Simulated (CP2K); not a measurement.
# ZnCdS2 at PBE/SZV: moving one setting at a time

Aim: start from a run with usual settings and see what each changed setting does to the results.

Computed with CP2K 2026.2 (PBE/SZV, atoms fixed, no spin polarisation, unless a step's input says otherwise).

## 1. The structure to begin with

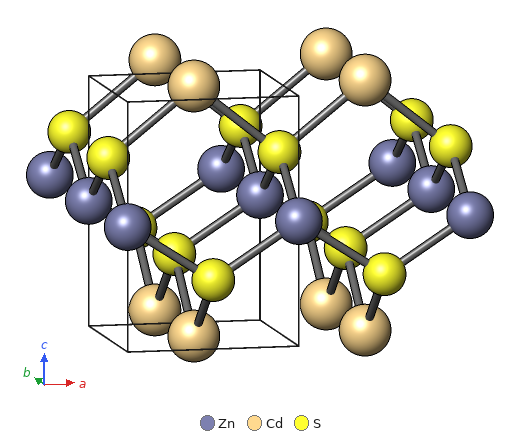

Start, viewed slightly off an axis; zinc blue, cadmium orange, sulfur yellow. 2×2×1 cells are drawn. Atoms on the faces are drawn again on the opposite ones.

Structure file:

```cif
data_structure
_symmetry_space_group_name_H-M 'P 1'
_symmetry_Int_Tables_number 1
_cell_length_a 3.9571
_cell_length_b 3.9571
_cell_length_c 5.7009
_cell_angle_alpha 90.000
_cell_angle_beta 90.000
_cell_angle_gamma 90.000
_cell_volume 89.27
loop_
_atom_site_label
_atom_site_type_symbol
_atom_site_fract_x
_atom_site_fract_y
_atom_site_fract_z
_atom_site_occupancy
Zn1 Zn 0.00000 0.00000 0.50000 1
Cd1 Cd 0.50000 0.50000 0.00000 1
S1 S 0.50000 0.00000 0.27596 1
S2 S 0.00000 0.50000 0.72404 1
```

The structure type (database structure) is imposed and need not be the compound's stable one.

## 2. The reference run

A small atomic basis brings errors of its own in gap and pressure, and the grid adds noise to the pressure.

Contents of run.inp:

```
&GLOBAL
 PROJECT run
 RUN_TYPE ENERGY_FORCE
 PRINT_LEVEL LOW
&END GLOBAL
&FORCE_EVAL
 METHOD QS
 STRESS_TENSOR ANALYTICAL
 &DFT
  BASIS_SET_FILE_NAME BASIS_MOLOPT
  POTENTIAL_FILE_NAME GTH_POTENTIALS
  &QS
   EXTRAPOLATION USE_GUESS
  &END QS
  &MGRID
   CUTOFF 500
   REL_CUTOFF 50
  &END MGRID
  &XC
   &XC_FUNCTIONAL PBE
   &END XC_FUNCTIONAL
  &END XC
  &KPOINTS
   SCHEME MONKHORST-PACK 5 5 5
   SYMMETRY F
   FULL_GRID F
  &END KPOINTS
  &SCF
   ADDED_MOS 10
   EPS_SCF 1e-6
   MAX_SCF 80
   &DIAGONALIZATION
   &END DIAGONALIZATION
   &MIXING
    METHOD BROYDEN_MIXING
    ALPHA 0.3
   &END MIXING
   &SMEAR
    METHOD FERMI_DIRAC
    ELECTRONIC_TEMPERATURE [K] 232
   &END SMEAR
   &PRINT
    &ITERATION_INFO
    &END ITERATION_INFO
   &END PRINT
  &END SCF
  &PRINT
   &BAND_STRUCTURE
    FILE_NAME bands.bs
    ADDED_MOS 6
    &KPOINT_SET
     UNITS B_VECTOR
     SPECIAL_POINT 0.00000000 0.00000000 0.00000000
     NPOINTS 0
    &END KPOINT_SET
    &KPOINT_SET
     UNITS B_VECTOR
     SPECIAL_POINT 0.00000000 0.50000000 0.00000000
     NPOINTS 0
    &END KPOINT_SET
    &KPOINT_SET
     UNITS B_VECTOR
     SPECIAL_POINT 0.50000000 0.50000000 0.00000000
     NPOINTS 0
    &END KPOINT_SET
    &KPOINT_SET
     UNITS B_VECTOR
     SPECIAL_POINT 0.00000000 0.00000000 0.50000000
     NPOINTS 0
    &END KPOINT_SET
    &KPOINT_SET
     UNITS B_VECTOR
     SPECIAL_POINT 0.00000000 0.50000000 0.50000000
     NPOINTS 0
    &END KPOINT_SET
    &KPOINT_SET
     UNITS B_VECTOR
     SPECIAL_POINT 0.50000000 0.50000000 0.50000000
     NPOINTS 0
    &END KPOINT_SET
   &END BAND_STRUCTURE
  &END PRINT
 &END DFT
 &SUBSYS
  &CELL
   A 3.95708787 0.00000000 0.00000000
   B 0.00000000 3.95708787 0.00000000
   C 0.00000000 -0.00000000 5.70088585
  &END CELL
  &COORD
   SCALED
   Zn 0.00000000 -0.00000000 0.50000000
   Cd 0.50000000 0.50000000 0.00000000
   S 0.50000000 -0.00000000 0.27596329
   S 0.00000000 0.50000000 0.72403671
  &END COORD
  &KIND Zn
   BASIS_SET SZV-MOLOPT-SR-GTH
   POTENTIAL GTH-PBE
  &END KIND
  &KIND Cd
   BASIS_SET SZV-MOLOPT-SR-GTH
   POTENTIAL GTH-PBE
  &END KIND
  &KIND S
   BASIS_SET SZV-MOLOPT-SR-GTH
   POTENTIAL GTH-PBE
  &END KIND
 &END SUBSYS
 &PRINT
  &STRESS_TENSOR
  &END STRESS_TENSOR
  &FORCES
  &END FORCES
 &END PRINT
&END FORCE_EVAL
```

Launch:

```bash
$ cp2k.psmp -i run.inp
```

Standard output, cut to the lines that bear on the results:

```text
[...]
 CP2K| version string:                                       CP2K version 2026.2
[...]
                             - Atoms:                                          4
[...]
                             - Spherical basis functions:                     26
[...]
 Number of electrons:                                                         36
[...]
     1 NoMix/Diag. 0.30E+00    0.3     1.06836891      -126.7146541712 -1.27E+02
[...]
    11 Broy./Diag. 0.30E+00    0.3     0.00000056      -126.9904666028 -2.88E-06
  *** SCF run converged in    11 steps ***
[...]
  Overlap energy of the core charge distribution:               0.00000000136237
  Self energy of the core charge distribution:               -201.86694679177018
  Core Hamiltonian energy:                                     61.44346151172120
  Hartree energy:                                              33.78456148666591
  Exchange-correlation energy:                                -20.35154281075662
  Electronic entropic energy:                                  -0.00000000000001
  Fermi energy:                                                 0.18899997405250
  Total energy:                                              -126.99046660277730
  Total energy (extrapolated to T->0):                       -126.99046660277730
[...]
 ENERGY| Total FORCE_EVAL ( QS ) energy [hartree]           -126.990451711973563
 FORCES| Atomic forces [hartree/bohr]
 FORCES|   Atom     x               y               z               |f|
 FORCES|      1  4.51864985E-09  4.67663923E-09 -1.96366458E-09   6.79302065E-09
 FORCES|      2 -1.89649446E-09 -1.16859242E-09  6.20061106E-08   6.20461123E-08
 FORCES|      3 -1.79256785E-10  1.66194271E-10  8.52382333E-04   8.52382333E-04
 FORCES|      4  2.51754945E-10 -2.26926256E-10 -8.52445441E-04   8.52445441E-04
 FORCES| Sum     2.69465355E-09  3.44731483E-09 -3.06554435E-09
 FORCES| Total atomic force                                       5.34253680E-09
 STRESS| Analytical stress tensor [bar]
 STRESS|                        x                   y                   z
 STRESS|      x        1.34261202614E+03   1.28038627284E-03  -1.84574250332E-03
 STRESS|      y        1.28038627284E-03   1.34217835946E+03  -1.46590272995E-03
 STRESS|      z       -1.84574250332E-03  -1.46590272995E-03   4.66349339844E+02
 STRESS| 1/3 Trace                                             1.05037990848E+03
 STRESS| Determinant                                           8.40373078945E+08
[...]
```

It took 5.5 s on 2 threads of AMD EPYC 7B13 (Zen 3), shared host; peak memory 0.32 GiB.

Gap 1.29 eV; pressure 0.1 GPa.

## 3. Change: CUTOFF = 120

run.inp: that of step 2 with these lines changed.

```diff
@@ -15,3 +15,3 @@
   &MGRID
-   CUTOFF 500
+   CUTOFF 120
    REL_CUTOFF 50
```

Launch:

```bash
$ cp2k.psmp -i run.inp
```

Standard output, cut to the lines that bear on the results:

```text
[...]
 CP2K| version string:                                       CP2K version 2026.2
[...]
                             - Atoms:                                          4
[...]
                             - Spherical basis functions:                     26
[...]
 Number of electrons:                                                         36
[...]
     1 NoMix/Diag. 0.30E+00    0.2     1.05843499      -126.7610319869 -1.27E+02
[...]
    11 Broy./Diag. 0.30E+00    0.2     0.00000053      -127.0395017736 -1.46E-06
  *** SCF run converged in    11 steps ***
[...]
  Overlap energy of the core charge distribution:               0.00000000136237
  Self energy of the core charge distribution:               -201.86694679177018
  Core Hamiltonian energy:                                     61.42952502496348
  Hartree energy:                                              33.76679468116753
  Exchange-correlation energy:                                -20.36887468936464
  Electronic entropic energy:                                  -0.00000000000001
  Fermi energy:                                                 0.18739817609979
  Total energy:                                              -127.03950177364146
  Total energy (extrapolated to T->0):                       -127.03950177364146
[...]
 ENERGY| Total FORCE_EVAL ( QS ) energy [hartree]           -127.039486009045689
 FORCES| Atomic forces [hartree/bohr]
 FORCES|   Atom     x               y               z               |f|
 FORCES|      1  1.08794033E-09  1.62526330E-09  8.67089931E-10   2.13937839E-09
 FORCES|      2  9.04133774E-13  1.35654823E-12  6.10889336E-08   6.10889336E-08
 FORCES|      3 -1.18897367E-11  6.68381074E-11  7.79502605E-03   7.79502605E-03
 FORCES|      4  8.22519080E-11 -7.34761909E-11 -7.79508973E-03   7.79508973E-03
 FORCES| Sum     1.15920663E-09  1.61998177E-09 -1.72435637E-09
 FORCES| Total atomic force                                       2.63467376E-09
[...]
```

Run time: 4.1 s. Hardware: 2 threads of AMD EPYC 7B13 (Zen 3), shared host; peak memory 0.22 GiB.

Against the reference run the gap moves by +0.01 eV and the energy by -333.6 meV/atom.

## 4. Change: KPOINTS = 4x4x4

run.inp: that of step 3 with these lines changed.

```diff
@@ -15,3 +15,3 @@
   &MGRID
-   CUTOFF 120
+   CUTOFF 500
    REL_CUTOFF 50
@@ -23,3 +23,3 @@
   &KPOINTS
-   SCHEME MONKHORST-PACK 5 5 5
+   SCHEME MONKHORST-PACK 4 4 4
    SYMMETRY F
```

Launch:

```bash
$ cp2k.psmp -i run.inp
```

Standard output, cut to the lines that bear on the results:

```text
[...]
 CP2K| version string:                                       CP2K version 2026.2
[...]
                             - Atoms:                                          4
[...]
                             - Spherical basis functions:                     26
[...]
 Number of electrons:                                                         36
[...]
     1 NoMix/Diag. 0.30E+00    0.2     1.05842347      -126.7146541712 -1.27E+02
[...]
    11 Broy./Diag. 0.30E+00    0.3     0.00000059      -126.9916665072 -2.86E-06
  *** SCF run converged in    11 steps ***
[...]
  Overlap energy of the core charge distribution:               0.00000000136237
  Self energy of the core charge distribution:               -201.86694679177018
  Core Hamiltonian energy:                                     61.43616998980767
  Hartree energy:                                              33.78900663175511
  Exchange-correlation energy:                                -20.34989633834333
  Electronic entropic energy:                                  -0.00000000000000
  Fermi energy:                                                 0.18815763568249
  Total energy:                                              -126.99166650718837
  Total energy (extrapolated to T->0):                       -126.99166650718837
[...]
 ENERGY| Total FORCE_EVAL ( QS ) energy [hartree]           -126.991651797393246
 FORCES| Atomic forces [hartree/bohr]
 FORCES|   Atom     x               y               z               |f|
 FORCES|      1  4.51859850E-09  4.67710663E-09  2.58367655E-09   6.99774559E-09
 FORCES|      2 -1.89625490E-09 -1.16790012E-09  5.85195066E-08   5.85618684E-08
 FORCES|      3 -1.79083401E-10  1.66084499E-10  7.99769300E-04   7.99769300E-04
 FORCES|      4  2.51665381E-10 -2.26783440E-10 -7.99833472E-04   7.99833472E-04
 FORCES| Sum     2.69492558E-09  3.44850757E-09 -3.06844663E-09
 FORCES| Total atomic force                                       5.34510926E-09
[...]
```

It took 4.7 s on 2 threads of AMD EPYC 7B13 (Zen 3), shared host; peak memory 0.32 GiB.

Against the reference run the gap moves by +0.01 eV and the energy by -8.2 meV/atom.

## 5. Change: ALPHA = 0.6

run.inp: that of step 4 with these lines changed.

```diff
@@ -23,3 +23,3 @@
   &KPOINTS
-   SCHEME MONKHORST-PACK 4 4 4
+   SCHEME MONKHORST-PACK 5 5 5
    SYMMETRY F
@@ -35,3 +35,3 @@
     METHOD BROYDEN_MIXING
-    ALPHA 0.3
+    ALPHA 0.6
    &END MIXING
```

Launch:

```bash
$ cp2k.psmp -i run.inp
```

Standard output, cut to the lines that bear on the results:

```text
[...]
 CP2K| version string:                                       CP2K version 2026.2
[...]
                             - Atoms:                                          4
[...]
                             - Spherical basis functions:                     26
[...]
 Number of electrons:                                                         36
[...]
     1 NoMix/Diag. 0.60E+00    0.3     1.06836891      -126.7146541712 -1.27E+02
[...]
    10 Broy./Diag. 0.60E+00    0.3     0.00000021      -126.9904508064 -2.03E-06
  *** SCF run converged in    10 steps ***
[...]
  Overlap energy of the core charge distribution:               0.00000000136237
  Self energy of the core charge distribution:               -201.86694679177018
  Core Hamiltonian energy:                                     61.44346324910305
  Hartree energy:                                              33.78457443951790
  Exchange-correlation energy:                                -20.35154170459766
  Electronic entropic energy:                                  -0.00000000000001
  Fermi energy:                                                 0.18899986406149
  Total energy:                                              -126.99045080638452
  Total energy (extrapolated to T->0):                       -126.99045080638452
[...]
 ENERGY| Total FORCE_EVAL ( QS ) energy [hartree]           -126.990451711973890
 FORCES| Atomic forces [hartree/bohr]
 FORCES|   Atom     x               y               z               |f|
 FORCES|      1  4.51865001E-09  4.67663882E-09 -1.58795393E-09   6.69408293E-09
 FORCES|      2 -1.89649445E-09 -1.16859303E-09  6.16610667E-08   6.17012921E-08
 FORCES|      3 -1.79257490E-10  1.66195691E-10  8.52409377E-04   8.52409377E-04
 FORCES|      4  2.51754508E-10 -2.26927707E-10 -8.52472515E-04   8.52472515E-04
 FORCES| Sum     2.69465258E-09  3.44731377E-09 -3.06546748E-09
 FORCES| Total atomic force                                       5.34249152E-09
[...]
```

Run time: 5.2 s. Hardware: 2 threads of AMD EPYC 7B13 (Zen 3), shared host; peak memory 0.32 GiB.

Against the reference run the gap moves by 0.00 eV and the energy by 0.0 meV/atom.

## 6. Change: XC_FUNCTIONAL = BLYP

run.inp: that of step 5 with these lines changed.

```diff
@@ -19,3 +19,3 @@
   &XC
-   &XC_FUNCTIONAL PBE
+   &XC_FUNCTIONAL BLYP
    &END XC_FUNCTIONAL
@@ -35,3 +35,3 @@
     METHOD BROYDEN_MIXING
-    ALPHA 0.6
+    ALPHA 0.3
    &END MIXING
```

Launch:

```bash
$ cp2k.psmp -i run.inp
```

Standard output, cut to the lines that bear on the results:

```text
[...]
 CP2K| version string:                                       CP2K version 2026.2
[...]
                             - Atoms:                                          4
[...]
                             - Spherical basis functions:                     26
[...]
 Number of electrons:                                                         36
[...]
     1 NoMix/Diag. 0.30E+00    0.3     1.07738647      -126.6173273490 -1.27E+02
[...]
    11 Broy./Diag. 0.30E+00    0.3     0.00000048      -126.8758422882 -3.89E-06
  *** SCF run converged in    11 steps ***
[...]
  Overlap energy of the core charge distribution:               0.00000000136237
  Self energy of the core charge distribution:               -201.86694679177018
  Core Hamiltonian energy:                                     61.52043343625340
  Hartree energy:                                              33.72435862565531
  Exchange-correlation energy:                                -20.25368755970417
  Electronic entropic energy:                                  -0.00000000000002
  Fermi energy:                                                 0.20049835105167
  Total energy:                                              -126.87584228820327
  Total energy (extrapolated to T->0):                       -126.87584228820326
[...]
 ENERGY| Total FORCE_EVAL ( QS ) energy [hartree]           -126.875822451141161
 FORCES| Atomic forces [hartree/bohr]
 FORCES|   Atom     x               y               z               |f|
 FORCES|      1  3.03911737E-09  3.17338090E-09 -1.13658672E-09   4.53854713E-09
 FORCES|      2 -1.74204934E-09 -1.05242890E-09  6.19564068E-08   6.19898272E-08
 FORCES|      3 -1.72027030E-10  1.59959135E-10  8.12486209E-04   8.12486209E-04
 FORCES|      4  2.42475843E-10 -2.13773552E-10 -8.12550332E-04   8.12550332E-04
 FORCES| Sum     1.36751685E-09  2.06713758E-09 -3.30298739E-09
 FORCES| Total atomic force                                       4.12951399E-09
[...]
```

Run time: 5.3 s. Hardware: 2 threads of AMD EPYC 7B13 (Zen 3), shared host; peak memory 0.32 GiB.

Totals of another method or basis aren't compared here.

## 7. Change: REL_CUTOFF = 30

run.inp: that of step 6 with these lines changed.

```diff
@@ -16,6 +16,6 @@
    CUTOFF 500
-   REL_CUTOFF 50
+   REL_CUTOFF 30
   &END MGRID
   &XC
-   &XC_FUNCTIONAL BLYP
+   &XC_FUNCTIONAL PBE
    &END XC_FUNCTIONAL
```

Launch:

```bash
$ cp2k.psmp -i run.inp
```

Standard output, cut to the lines that bear on the results:

```text
[...]
 CP2K| version string:                                       CP2K version 2026.2
[...]
                             - Atoms:                                          4
[...]
                             - Spherical basis functions:                     26
[...]
 Number of electrons:                                                         36
[...]
     1 NoMix/Diag. 0.30E+00    0.3     1.06837887      -126.7148207431 -1.27E+02
[...]
    11 Broy./Diag. 0.30E+00    0.3     0.00000056      -126.9906386690 -2.83E-06
  *** SCF run converged in    11 steps ***
[...]
  Overlap energy of the core charge distribution:               0.00000000136237
  Self energy of the core charge distribution:               -201.86694679177018
  Core Hamiltonian energy:                                     61.44351084210167
  Hartree energy:                                              33.78452881184421
  Exchange-correlation energy:                                -20.35173153250463
  Electronic entropic energy:                                  -0.00000000000001
  Fermi energy:                                                 0.18900339779887
  Total energy:                                              -126.99063866896658
  Total energy (extrapolated to T->0):                       -126.99063866896658
[...]
 ENERGY| Total FORCE_EVAL ( QS ) energy [hartree]           -126.990623679636386
 FORCES| Atomic forces [hartree/bohr]
 FORCES|   Atom     x               y               z               |f|
 FORCES|      1  4.49612263E-09  4.57592685E-09 -1.77296186E-09   6.65564565E-09
 FORCES|      2 -9.97280156E-10 -4.32008646E-10  6.10952639E-08   6.11049300E-08
 FORCES|      3 -1.67267604E-10  6.15068265E-11  8.83987319E-04   8.83987319E-04
 FORCES|      4  1.30597379E-10 -2.00390248E-10 -8.84050407E-04   8.84050407E-04
 FORCES| Sum     3.46217225E-09  4.00503478E-09 -3.76584901E-09
 FORCES| Total atomic force                                       6.49681145E-09
[...]
```

Run time: 5.3 s. Hardware: 2 threads of AMD EPYC 7B13 (Zen 3), shared host; peak memory 0.32 GiB.

Against the reference run the gap moves by 0.00 eV and the energy by -1.2 meV/atom.

## 8. Change: BASIS_SET = TZVP-MOLOPT-SR-GTH

run.inp: that of step 7 with these lines changed.

```diff
@@ -16,3 +16,3 @@
    CUTOFF 500
-   REL_CUTOFF 30
+   REL_CUTOFF 50
   &END MGRID
@@ -97,3 +97,3 @@
   &KIND Zn
-   BASIS_SET SZV-MOLOPT-SR-GTH
+   BASIS_SET TZVP-MOLOPT-SR-GTH
    POTENTIAL GTH-PBE
@@ -101,3 +101,3 @@
   &KIND Cd
-   BASIS_SET SZV-MOLOPT-SR-GTH
+   BASIS_SET TZVP-MOLOPT-SR-GTH
    POTENTIAL GTH-PBE
@@ -105,3 +105,3 @@
   &KIND S
-   BASIS_SET SZV-MOLOPT-SR-GTH
+   BASIS_SET TZVP-MOLOPT-SR-GTH
    POTENTIAL GTH-PBE
```

Launch:

```bash
$ cp2k.psmp -i run.inp
```

Standard output:

```text
[... start of the log left out ...]
 GLOBAL| Force Environment number                                              1
 GLOBAL| Cholesky decomposition library                                ScaLAPACK
 GLOBAL| Direct generalized diagonalization requested                          F
 GLOBAL| Matrix multiplication library                                 ScaLAPACK

 GENERATE|  Preliminary Number of Bonds generated:                             0
 GENERATE|  Achieved consistency in connectivity generation.

 *******************************************************************************
 *   ___                                                                       *
 *  /   \                                                                      *
 * [ABORT]                                                                     *
 *  \___/    The requested basis set <TZVP-MOLOPT-SR-GTH> for element <Zn> was *
 *    |               not found in the basis set files <BASIS_MOLOPT>          *
 *  O/|                                                                        *
 * /| |                                                                        *
 *******************************************************************************

 ===== Routine Calling Stack =====

            3 read_qs_kind
            2 create_qs_kind_set
            1 CP2K
--------------------------------------------------------------------------
MPI_ABORT was invoked on rank 0 in communicator MPI_COMM_WORLD
  Proc: [[31217,0],0]
  Errorcode: 1

NOTE: invoking MPI_ABORT causes Open MPI to kill all MPI processes.
You may or may not see output from other processes, depending on
exactly when Open MPI kills them.
--------------------------------------------------------------------------
```

It took 0.94 s on 2 threads of AMD EPYC 7B13 (Zen 3), shared host; peak memory 0.17 GiB.

The program refused the job.

## 9. Results

| change | ends | gap (eV) | energy (meV/atom) | pressure (GPa) | time |
| --- | --- | --- | --- | --- | --- |
| none | converged | 1.29 | 0 | 0.1 | 5.5 s |
| CUTOFF = 120 | converged | +0.01 | -333.6 | +7.5 | 4.1 s |
| KPOINTS = 4x4x4 | converged | +0.01 | -8.2 | 0.0 | 4.7 s |
| ALPHA = 0.6 | converged | 0.00 | 0.0 | 0.0 | 5.2 s |
| XC_FUNCTIONAL = BLYP | converged | +0.02 | – | +3.8 | 5.3 s |
| REL_CUTOFF = 30 | converged | 0.00 | -1.2 | +0.1 | 5.3 s |
| BASIS_SET = TZVP-MOLOPT-SR-GTH | refused | – | – | – | 0.94 s |

The first row holds values, the others changes from it. Keys are the program's: temperature in eV (tblite) or K (CP2K), cutoffs in Ry, CUTOFP in Å. Among the numerical settings, CUTOFF = 120 moves the energy most (-333.6 meV/atom). 1 of the 6 changes gave no result. The changed runs test settings; they are no properties of the crystal.
